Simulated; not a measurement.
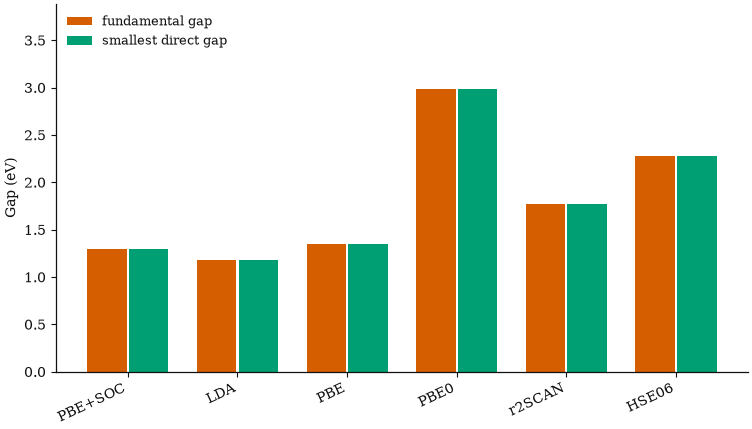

Gaps of YSF, space group P4/nmm (No. 129), 6 atoms in the cell, at several levels of theory on one cell (plane waves and PAW; edges over the mesh and the special points).

**How does the gap depend on the level, and does its kind change?**

In rising order: LDA 1.18 eV, PBE+SOC 1.30 eV, PBE 1.35 eV, r2SCAN 1.77 eV, HSE06 2.28 eV and PBE0 2.99 eV. It is direct at every level.

Time and hardware: 6 timed runs behind this (inputs of 6 atoms) took 2.2 to 25 s of wall time each (median 13 s), on 4 threads of Arm Neoverse V2. The hosts were shared with other jobs. The program was a development build.
